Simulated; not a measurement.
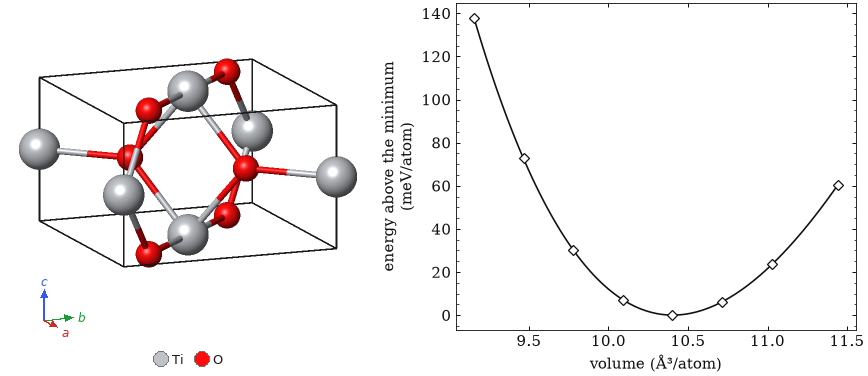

The plot gives the computed energy above the minimum against volume for TiO₂, space group P4_2/mnm (No. 136). The conventional cell is drawn beside the plot.

Starting cell:
```yaml
crystal:
  lattice:
    - [-2.95365, 3.25040, 3.25041]
    - [2.95365, -3.25040, 3.25041]
    - [2.95365, 3.25040, -3.25041]
  atoms:
    - { symbol: Ti, position: [0.50000, 0.75000, 0.75000] }
    - { symbol: Ti, position: [0.50000, 0.25000, 0.25000] }
    - { symbol: Ti, position: [0.00000, 0.00000, 0.50000] }
    - { symbol: Ti, position: [0.00000, 0.50000, 0.00000] }
    - { symbol: O, position: [0.30461, 0.30461, 0.50000] }
    - { symbol: O, position: [0.19539, 0.25000, 0.94539] }
    - { symbol: O, position: [0.30461, 0.80461, 0.00000] }
    - { symbol: O, position: [0.80461, 0.25000, 0.55461] }
    - { symbol: O, position: [0.19539, 0.75000, 0.44539] }
    - { symbol: O, position: [0.80461, 0.75000, 0.05461] }
    - { symbol: O, position: [0.69539, 0.19539, 0.00000] }
    - { symbol: O, position: [0.69539, 0.69539, 0.50000] }
```

Calculation: third-order Birch-Murnaghan fit to density functional energies at scaled volumes of the given relaxed cell, shape and atoms relaxed at each volume (as far as symmetry leaves them free); energies count from the fitted minimum; plane waves with PAW datasets, Γ-centred k mesh. Level: r2SCAN, no spin polarisation.

- wave cutoff: 500 eV
- k mesh: 6×6×6
- occupations: Gaussian
- smearing width: 0.02 eV

From this curve and the settings, what does the calculation give for the pressure and gap on the k mesh at the same points?

The pressure falls from 39.93 GPa at volume 9.154 Å³/atom to −16.57 GPa at 11.442 Å³/atom, and changes sign near 10.40 Å³/atom. The gap on the k mesh stays open and runs from 2.446 eV at volume 9.154 Å³/atom to 2.235 eV at 11.442 Å³/atom, with its least value, 2.199 eV, at 10.714 Å³/atom.

```csv
volume (Å³/atom),pressure (GPa),gap on the k mesh (eV)
9.154,39.93,2.446
9.466,27.30,2.372
9.778,16.60,2.308
10.090,7.57,2.258
10.402,0.00,2.220
10.714,-6.27,2.199
11.026,-11.39,2.199
11.442,-16.57,2.235
```

Keep in mind: structure snapped to symmetry.

Wall-clock times with 12 atoms in the input, where recorded: r2SCAN fixed-volume relaxation (7 runs), 52 to 78 s each; r2SCAN cell relaxation, 3.2 min. They ran on 2 threads of Arm Neoverse V1. Launch command: `dft run input.yaml --threads 2 --pin off --max-ram 5120MiB --backend cpu --events-out ev --progress --plain --runs-dir out`. The times give a sense of scale, and aren't a controlled comparison. The hosts were shared, so the times are rough. The program was a development build.
